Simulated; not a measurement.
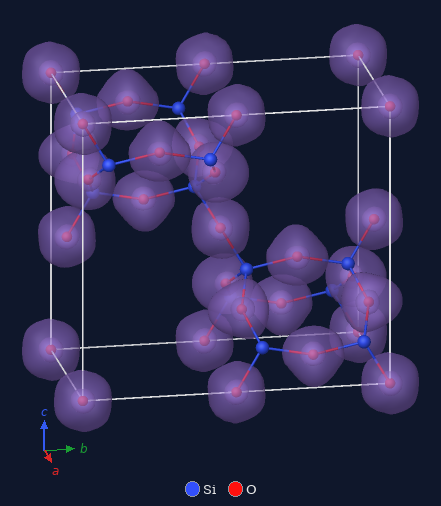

*SiO₂. Isosurface of the electron localisation function at 0.7 (purple), seen at an oblique angle. Core shells and regions of very low density are left out. Sticks mark near contacts.*

Space group Imma; a structure from a database of computed crystals, not necessarily the ambient phase.

All numbers below come from an electronic-structure code, Kohn-Sham DFT of a periodic cell, PBE, built-in PAW.

Input file:

```
crystal:
  lattice:
    - [-2.6578580038, 4.8396127333, 4.5001245163]
    - [2.6578580038, -4.8396127333, 4.5001245163]
    - [2.6578580038, 4.8396127333, -4.5001245163]
  atoms:
    - { symbol: Si, position: [0.26034098, 0.84494489, 0.41539609] }
    - { symbol: Si, position: [0.0704512, 0.15505511, 0.91539609] }
    - { symbol: Si, position: [0.73965902, 0.15505511, 0.58460391] }
    - { symbol: Si, position: [0.9295488, 0.84494489, 0.08460391] }
    - { symbol: O, position: [0.5, 0.0, 0.5] }
    - { symbol: O, position: [0.0, 0.0, 0.0] }
    - { symbol: O, position: [0.79317541, 0.0, 0.29317541] }
    - { symbol: O, position: [0.20682459, 0.5, 0.20682459] }
    - { symbol: O, position: [0.20682459, 0.0, 0.70682459] }
    - { symbol: O, position: [0.79317541, 0.5, 0.79317541] }
    - { symbol: O, position: [0.86931113, 0.11931113, 0.75] }
    - { symbol: O, position: [0.13068887, 0.88068887, 0.25] }
hamiltonian:
  xc: pbe
  pseudopotentials: { kind: paw }
kpoints:
  mp_grid: { grid: [6, 6, 6] }
scf:
  occupations: { method: fermi_dirac, width: 0.05 }
output:
  forces: true
  stress: true
  eigenvalues: true
  write_density: true
  write_potential: true
  elf: true
  volumetric_format: npy
```

Command:

```sh
dft run input.yaml --threads 4 --pin off --max-ram 11264MiB --backend cpu --events-out ev --progress --plain --runs-dir out
```

Below, planes, directions and counts refer to the conventional cell (a = 5.32 Å, b = 9.68 Å, c = 9.00 Å, α = 90.00°, β = 90.00°, γ = 90.00°).

Identify the bonds, lone pairs and shells in this picture.

At this value the surface marks out 16 regions on O in which the atom's valence shell and bonds are merged, counted in one cell of 24 atoms. Any copies at cell faces, edges or corners count once. Profiles from the grid: Si–O (1.62 Å): the ELF peaks at about 0.85 between the atoms; a polar covalent bond.

Does the calculation give a band gap?

It is gapped, with a Kohn–Sham gap of 5.3 eV on the k-point mesh (the band edges may lie off the mesh, which would make the gap smaller).

Cost: the PBE single point behind this (12 atoms in its input) took 15 s of wall time on 4 threads of Arm Neoverse N1, with a peak memory of 0.78 GiB. The host was shared, so the time is rough. The program was a development build.
